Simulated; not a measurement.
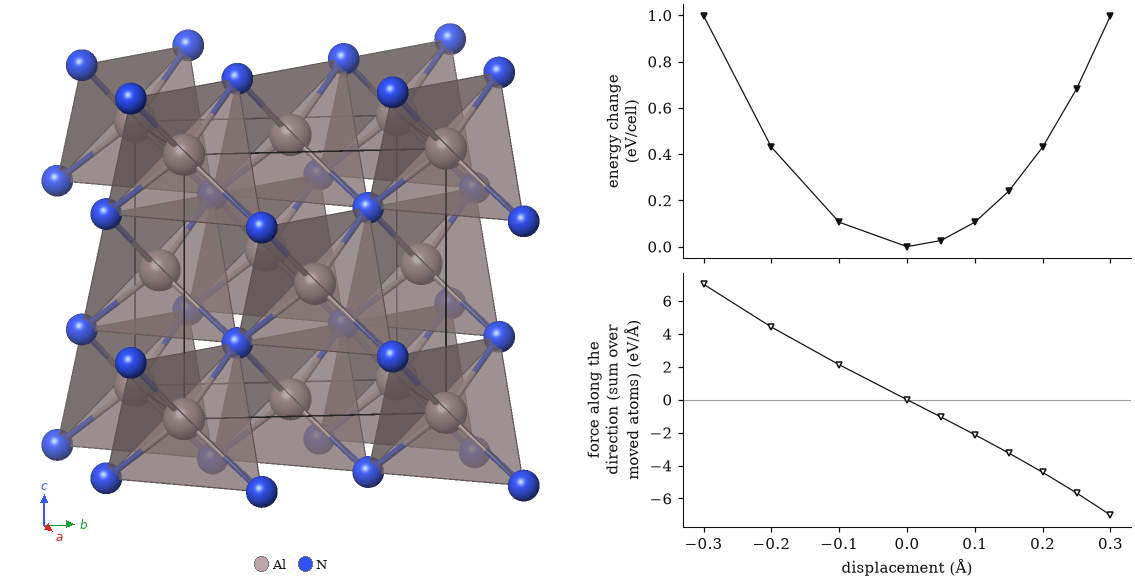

The plot gives the computed energy change and force along the direction (sum over moved atoms) against displacement for AlN, space group F-43m (No. 216). The cell is drawn beside the plot.

The given structure:
```yaml
crystal:
  lattice:
    - [4.36799, 0.00000, 0.00000]
    - [0.00000, -4.36799, 0.00000]
    - [0.00000, 0.00000, -4.36799]
  atoms:
    - { symbol: Al, position: [0.00000, 0.50000, 0.50000] }
    - { symbol: Al, position: [0.50000, 0.00000, 0.50000] }
    - { symbol: Al, position: [0.50000, 0.50000, 0.00000] }
    - { symbol: Al, position: [0.00000, 0.00000, 0.00000] }
    - { symbol: N, position: [0.75000, 0.75000, 0.75000] }
    - { symbol: N, position: [0.25000, 0.25000, 0.75000] }
    - { symbol: N, position: [0.25000, 0.75000, 0.25000] }
    - { symbol: N, position: [0.75000, 0.25000, 0.25000] }
```

Method: one atom of a crystal moved along a line, all else fixed, by plane-wave density functional theory with PAW datasets, free energies less that of the undisturbed cell; scalar-relativistic. Level: PBE, no spin polarisation.

```
       setting                                        value
   wave cutoff                                       420 eV
        k mesh                                        6×6×6
   occupations                                     Gaussian
smearing width                                      0.05 eV
       k shift                       (0, 0, 0) (mesh steps)
         start                                     as given
    moved atom                                            1
     direction  (0.7071, 0.7071, 0) (Cartesian unit vector)
```

The points at displacement −0.2, 0.1 and 0.3 follow from computed ones by symmetry.

> Is the starting structure at a minimum along this coordinate?

Yes: the energy rises on both sides of the starting structure, which is therefore a minimum along this path.

> Read off the course of the force along the direction (sum over moved atoms).

It falls from 7.0 eV/Å at displacement −0.30 Å to −7.0 eV/Å at 0.30 Å, and changes sign near 0.00 Å.

> What does the calculation give for the harmonic force constant k (E = k x²/2 near the start)?

21 eV/Å².

Caveats: reference crystal is not relaxed.

Time and hardware: 7 of the runs behind this (PBE single point; inputs of 8 atoms) took 1.9 to 5.6 s of wall time each (median 5.4 s), on 2 threads of Arm Neoverse V1 or Arm Neoverse V2. Launch command: `dft run input.yaml --threads 2 --pin off --max-ram 5120MiB --backend cpu --events-out ev --progress --plain --runs-dir out`. The hosts were shared with other jobs. The program was a development build.
